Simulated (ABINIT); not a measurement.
**Electronic-structure run, with input and output: PbTe (part 1 of 4)**

System: PbTe (Pm-3m, 2 atoms in the cell).
Method: Kohn-Sham DFT of a periodic cell, PBEsol, JTH PAW PBE v2.0, no spin polarisation (ABINIT 10.8.3).

The structure derives from a Materials Project entry.

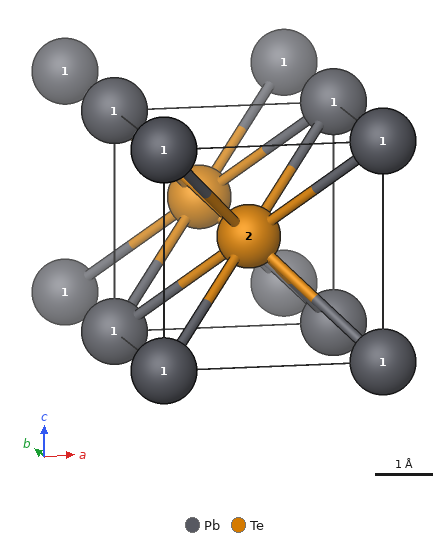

The structure (ball-and-stick view of the cell of the calculation, repeated 1 × 2 × 1, seen slightly off an axis; atoms are numbered from 1 in the order of the input).

## Summary

| quantity | value |
| --- | --- |
| outcome | converged |
| space group (tolerance 0.01 Å) | Pm-3m (221) |
| electrons treated | 20 |
| free energy | −1893.5521 eV |
| Fermi energy | −0.644 eV |
| gap on the k-point mesh | none (metallic) |
| pressure | −3.66 GPa |
| largest force (length of the vector) | under 0.001 eV/Å |
| hardware | 1 thread of Arm Neoverse V1, 24 GiB of memory available, shared host |
| wall time | 54 s |
| peak memory | 0.12 GiB |

## Notes

Spin–orbit coupling is left out, which matters for Pb.

## Input file
```
# Datasets: ground state, then fixed potential
ndtset 2

# Pseudopotentials
pp_dirpath "./"
pseudos "Pb.GGA_PBE-JTH.xml, Te.GGA_PBE-JTH.xml"

# Structure
acell 4.002287 4.002287 4.002287 Angstrom
rprim
     1.0000000000     0.0000000000     0.0000000000
     0.0000000000     1.0000000000     0.0000000000
     0.0000000000     0.0000000000     1.0000000000
ntypat 2
znucl 82 52
natom 2
typat 1 2
xred
     0.0000000000     0.0000000000     0.0000000000
     0.5000000000     0.5000000000     0.5000000000

# Plane-wave basis
ecut 17.0
pawecutdg 34.0

# Exchange and correlation
ixc -116133

# Bands and occupations
occopt 3
tsmear 0.05 eV

# SCF cycle
nstep 100

# Output
iomode 3
prtwf 0
prteig 0
prtebands 0
enunit 1
prtden1 1
prtvha1 1
prtvclmb1 1
prtpot1 1

# Dataset 1
kptopt1 1
ngkpt1 7 7 7
nshiftk1 1
shiftk1 0.0 0.0 0.0
nband1 14
tolvrs1 1.0e-9

# Dataset 2: bands along G-X-M-G-R-X
iscf2 -2
getden2 1
nband2 18
nbdbuf2 2
tolwfr2 1.0e-12
kptopt2 -5
ndivsm2 8
prteig2 1
kptbounds2
     0.0000000000     0.0000000000     0.0000000000
     0.0000000000     0.5000000000     0.0000000000
     0.5000000000     0.5000000000     0.0000000000
     0.0000000000     0.0000000000     0.0000000000
     0.5000000000     0.5000000000     0.5000000000
     0.0000000000     0.5000000000     0.0000000000
```

Run as:
```bash
abinit run.abi > log 2>&1
```

## What the program printed
```
.Version 10.8.3 of ABINIT
 DATASET    1 : space group Pm -3 m (#221); Bravais cP (primitive cubic)
================================================================================
 Values of the parameters that define the memory need for DATASET  1.
     intxc =       0    ionmov =       0      iscf =      17    lmnmax =      18
     lnmax =       6     mgfft =      30  mpssoang =       3    mqgrid =    3001
     natom =       2  nloc_mem =       2    nspden =       1   nspinor =       1
    nsppol =       1      nsym =      48    n1xccc =       1    ntypat =       2
    occopt =       3   xclevel =       2
       mpw =        1461          nfft =       27000          nkpt =          20
 PAW method is used; the additional fine FFT grid is defined by:
   mgfftf=        40    nfftf =     64000
================================================================================
================================================================================

 DATASET    2 : space group Pm -3 m (#221); Bravais cP (primitive cubic)
================================================================================
 Values of the parameters that define the memory need for DATASET  2.
     intxc =       0    ionmov =       0      iscf =      -2    lmnmax =      18
     lnmax =       6     mgfft =      30  mpssoang =       3    mqgrid =    3001
     natom =       2  nloc_mem =       2    nspden =       1   nspinor =       1
    nsppol =       1      nsym =      48    n1xccc =       1    ntypat =       2
    occopt =       3   xclevel =       2
       mpw =        1464          nfft =       27000          nkpt =          53
 PAW method is used; the additional fine FFT grid is defined by:
   mgfftf=        40    nfftf =     64000
================================================================================
================================================================================

--------------------------------------------------------------------------------
------------- Echo of variables that govern the present computation ------------
--------------------------------------------------------------------------------
 -outvars: echo values of preprocessed input variables --------
            acell      7.5632263073E+00  7.5632263073E+00  7.5632263073E+00 Bohr
              amu      2.07200000E+02  1.27600000E+02
             ecut      1.70000000E+01 Hartree
           enunit           1
           getden1          0
           getden2          1
             iscf1         17
             iscf2         -2
                       outvar_i_n : Printing only first  50 k-points.
              ixc     -116133
           jdtset        1    2
                       outvar_i_n : Printing only first  50 k-points.
           kptopt1          1
           kptopt2         -5
         kptrlatt        7    0    0      0    7    0      0    0    7
          kptrlen1     5.29425842E+01
          kptrlen2     3.00000000E+01
            natom           2
            nband1         14
            nband2         18
           nbdbuf1          0
           nbdbuf2          2
           ndtset           2
           ndivsm1          0
           ndivsm2          8
            ngfft          30      30      30
          ngfftdg          40      40      40
             nkpt1         20
             nkpt2         53
            nstep         100
             nsym          48
           ntypat           2
           occopt           3
        pawecutdg      3.40000000E+01 Hartree
         pawxcdev           0
        prtebands           0
           prteig1          0
           prteig2          1
           prtpot1          1
           prtpot2          0
         prtvclmb1          1
         prtvclmb2          0
           prtvha1          1
           prtvha2          0
            prtwf           0
           shiftk1     0.00000000E+00  0.00000000E+00  0.00000000E+00
           shiftk2     5.00000000E-01  5.00000000E-01  5.00000000E-01
          spgroup         221
           tolvrs1     1.00000000E-09
           tolvrs2     0.00000000E+00
           tolwfr1     0.00000000E+00
           tolwfr2     1.00000000E-12
           tsmear      1.83746611E-03 Hartree
            typat      1  2
           useylm           1
                       outvars : Printing only first  50 k-points.
           xangst      0.0000000000E+00  0.0000000000E+00  0.0000000000E+00
                       2.0011435000E+00  2.0011435000E+00  2.0011435000E+00
            xcart      0.0000000000E+00  0.0000000000E+00  0.0000000000E+00
                       3.7816131536E+00  3.7816131536E+00  3.7816131536E+00
             xred      0.0000000000E+00  0.0000000000E+00  0.0000000000E+00
                       5.0000000000E-01  5.0000000000E-01  5.0000000000E-01
            znucl       82.00000   52.00000

================================================================================

 chkinp: Checking input parameters for consistency, jdtset=   1.

 chkinp: Checking input parameters for consistency, jdtset=   2.

================================================================================
== DATASET  1 ==================================================================

--- !DatasetInfo
iteration_state: {dtset: 1, }
dimensions: {natom: 2, nkpt: 20, mband: 14, nsppol: 1, nspinor: 1, nspden: 1, mpw: 1461, }
cutoff_energies: {ecut:  17.0, pawecutdg:  34.0, }
electrons: {nelect:   2.00000000E+01, charge:   0.00000000E+00, occopt:   3.00000000E+00, tsmear:   1.83746611E-03, }
meta: {optdriver: 0, ionmov: 0, optcell: 0, iscf: 17, paral_kgb: 0, }
...

 Real(R)+Recip(G) space primitive vectors, cartesian coordinates (Bohr,Bohr^-1):
 R(1)=  7.5632263  0.0000000  0.0000000  G(1)=  0.1322187  0.0000000  0.0000000
 R(2)=  0.0000000  7.5632263  0.0000000  G(2)=  0.0000000  0.1322187  0.0000000
 R(3)=  0.0000000  0.0000000  7.5632263  G(3)=  0.0000000  0.0000000  0.1322187
 Unit cell volume ucvol=  4.3263464E+02 bohr^3
 Angles (23,13,12)=  9.00000000E+01  9.00000000E+01  9.00000000E+01 degrees

 Coarse grid specifications (used for wave-functions):

 getcut: wavevector=  0.0000  0.0000  0.0000  ngfft=  30  30  30
         ecut(hartree)=     17.000   => boxcut(ratio)=   2.13710

 Fine grid specifications (used for densities):

 getcut: wavevector=  0.0000  0.0000  0.0000  ngfft=  40  40  40
         ecut(hartree)=     34.000   => boxcut(ratio)=   2.01488

--- Pseudopotential description ------------------------------------------------
- pspini: atom type   1  psp file is ./Pb.GGA_PBE-JTH.xml
 Pseudopotential format is: paw10
 basis_size (lnmax)=  6 (lmn_size= 18), orbitals=   0   0   1   1   2   2
 Spheres core radius: rc_sph= 2.40264019
 Shapefunction is BESSEL type: shapef(r,l)=aa(1,l)*jl(q(1,l)*r)+aa(2,l)*jl(q(2,l)*r)
 Radius for shape functions =  2.00872932
 Compensation charge density is not taken into account in XC energy/potential

- pspini: atom type   2  psp file is ./Te.GGA_PBE-JTH.xml
 Pseudopotential format is: paw10
 basis_size (lnmax)=  4 (lmn_size=  8), orbitals=   0   0   1   1
 Spheres core radius: rc_sph= 2.31107438
 Shapefunction is SIN type: shapef(r)=[sin(pi*r/rshp)/(pi*r/rshp)]**2
 Radius for shape functions =  2.10488624
 Compensation charge density is not taken into account in XC energy/potential

   2.67418901E+03                                ecore*ucvol(ha*bohr**3)
--------------------------------------------------------------------------------

================================================================================

--- !BeginCycle
iteration_state: {dtset: 1, }
solver: {iscf: 17, nstep: 100, nline: 4, wfoptalg: 10, }
tolerances: {tolvrs: 1.00E-09, }
...

     iter   Etot(hartree)      deltaE(h)  residm     nres2
 ETOT  1  -69.030637592869    -6.903E+01 1.673E+00 9.555E-01
 ETOT  2  -69.592892828887    -5.623E-01 8.059E-02 6.248E-01
 ETOT  3  -69.587098543879     5.794E-03 2.835E-02 1.189E-01
 ETOT  4  -69.586663464922     4.351E-04 6.599E-03 1.787E-02
 ETOT  5  -69.586826404673    -1.629E-04 5.232E-03 8.999E-03
 ETOT  6  -69.586751230225     7.517E-05 7.550E-03 1.340E-04
 ETOT  7  -69.586756187890    -4.958E-06 6.994E-04 4.096E-05
 ETOT  8  -69.586756350836    -1.629E-07 6.583E-04 2.439E-06
 ETOT  9  -69.586756374262    -2.343E-08 2.021E-04 3.501E-07
 ETOT 10  -69.586756373841     4.211E-10 1.457E-04 4.661E-08
 ETOT 11  -69.586756374134    -2.927E-10 4.941E-05 2.155E-09
 ETOT 12  -69.586756374164    -3.024E-11 4.217E-05 9.235E-11

 At SCF step   12       nres2   =  9.23E-11 < tolvrs=  1.00E-09 =>converged.

 Cartesian components of stress tensor (hartree/bohr^3)
  sigma(1 1)=  1.24248474E-04  sigma(3 2)=  0.00000000E+00
  sigma(2 2)=  1.24248474E-04  sigma(3 1)=  0.00000000E+00
  sigma(3 3)=  1.24248474E-04  sigma(2 1)=  0.00000000E+00

--- !ResultsGS
iteration_state: {dtset: 1, }
comment   : Summary of ground state results
lattice_vectors:
- [  7.5632263,   0.0000000,   0.0000000, ]
- [  0.0000000,   7.5632263,   0.0000000, ]
- [  0.0000000,   0.0000000,   7.5632263, ]
lattice_lengths: [   7.56323,    7.56323,    7.56323, ]
lattice_angles: [ 90.000,  90.000,  90.000, ] # degrees, (23, 13, 12)
lattice_volume:   4.3263464E+02
convergence: {deltae: -3.024E-11, res2:  9.235E-11, residm:  4.217E-05, diffor: null, }
etotal    :  -6.95867564E+01
entropy   :   0.00000000E+00
fermie    :  -2.36649594E-02
cartesian_stress_tensor: # hartree/bohr^3
- [  1.24248474E-04,   0.00000000E+00,   0.00000000E+00, ]
- [  0.00000000E+00,   1.24248474E-04,   0.00000000E+00, ]
- [  0.00000000E+00,   0.00000000E+00,   1.24248474E-04, ]
pressure_GPa:  -3.6555E+00
xred      :
- [  0.0000E+00,   0.0000E+00,   0.0000E+00, Pb]
- [  5.0000E-01,   5.0000E-01,   5.0000E-01, Te]
cartesian_forces: # hartree/bohr
- [ -0.00000000E+00,  -0.00000000E+00,  -0.00000000E+00, ]
- [ -0.00000000E+00,  -0.00000000E+00,  -0.00000000E+00, ]
force_length_stats: {min:   0.00000000E+00, max:   0.00000000E+00, mean:   0.00000000E+00, }
...

 Integrated electronic density in atomic spheres:
 ------------------------------------------------
 Atom  Sphere_radius  Integrated_density
    1        2.40264         11.29990652
    2        2.31107          3.09651701

================================================================================

 ----iterations are completed or convergence reached----

 Mean square residual over all n,k,spin=   23.163E-08; max=  42.167E-06
 reduced coordinates (array xred) for    2 atoms
       0.000000000000      0.000000000000      0.000000000000
       0.500000000000      0.500000000000      0.500000000000
 rms dE/dt=  0.0000E+00; max dE/dt=  0.0000E+00; dE/dt below (all hartree)
    1       0.000000000000      0.000000000000      0.000000000000
    2       0.000000000000      0.000000000000      0.000000000000

 cartesian coordinates (angstrom) at end:
    1      0.00000000000000     0.00000000000000     0.00000000000000
    2      2.00114350000000     2.00114350000000     2.00114350000000

 cartesian forces (hartree/bohr) at end:
    1     -0.00000000000000    -0.00000000000000    -0.00000000000000
    2     -0.00000000000000    -0.00000000000000    -0.00000000000000
 frms,max,avg= 0.0000000E+00 0.0000000E+00   0.000E+00  0.000E+00  0.000E+00 h/b

 cartesian forces (eV/Angstrom) at end:
    1     -0.00000000000000    -0.00000000000000    -0.00000000000000
    2     -0.00000000000000    -0.00000000000000    -0.00000000000000
 frms,max,avg= 0.0000000E+00 0.0000000E+00   0.000E+00  0.000E+00  0.000E+00 e/A
 length scales=  7.563226307281  7.563226307281  7.563226307281 bohr
              =  4.002287000000  4.002287000000  4.002287000000 angstroms
 Fermi (or HOMO) energy (eV) =  -0.64396   Average Vxc (eV)=  -9.50130
 Eigenvalues (   eV  ) for nkpt=  20  k points:
 kpt#   1, nband= 14, wtk=  0.00292, kpt=  0.0000  0.0000  0.0000 (reduced coord)
 -17.66858  -17.66858  -17.58435  -17.58435  -17.58435  -12.81362   -7.43129   -2.19025
  -2.19025   -2.19025    3.36884    3.36884    4.61649    4.61649
 prteigrs : prtvol=0 or 1, do not print more k-points.

--- !EnergyTerms
iteration_state     : {dtset: 1, }
comment             : Components of total free energy in Hartree
kinetic             :  7.42178199951259E+00
hartree             :  2.11685186620731E+01
xc                  : -6.49292403869172E+00
Ewald energy        : -5.24232798270777E+01
psp_core            :  6.18117177360520E+00
local_psp           : -6.63607277011644E+01
PAW spherical_terms :  2.09192429032894E+01
internal            : -6.95862162284536E+01
'-kT*entropy'       : -5.38487104802004E-04
total_energy        : -6.95867547155584E+01
total_energy_eV     : -1.89355206016940E+03
...

--- !EnergyTermsDC
iteration_state     : {dtset: 1, }
comment             : '"Double-counting" decomposition of free energy'
band_energy         : -8.53514047978345E+00
Ewald energy        : -5.24232798270777E+01
psp_core            :  6.18117177360520E+00
xc_dc               : -2.20088843479083E+01
PAW spherical_terms :  7.19991499410493E+00
internal            : -6.95862178870593E+01
'-kT*entropy'       : -5.38487104802004E-04
total_energy_dc     : -6.95867563741642E+01
total_energy_dc_eV  : -1.89355210530236E+03
...

--- !EnergyTermsWithPAWCore
iteration_state     : {dtset: 1, }
comment             : 'Components of total free energy, including PAW core contributions'
Total energy        : -2.76682651050090E+04
Total energy DC     : -2.76682651066676E+04
Total energy (eV)   : -7.52891848528597E+05
Total energy DC (eV): -7.52891848573730E+05
...

 Cartesian components of stress tensor (hartree/bohr^3)
  sigma(1 1)=  1.24248474E-04  sigma(3 2)=  0.00000000E+00
  sigma(2 2)=  1.24248474E-04  sigma(3 1)=  0.00000000E+00
  sigma(3 3)=  1.24248474E-04  sigma(2 1)=  0.00000000E+00
```
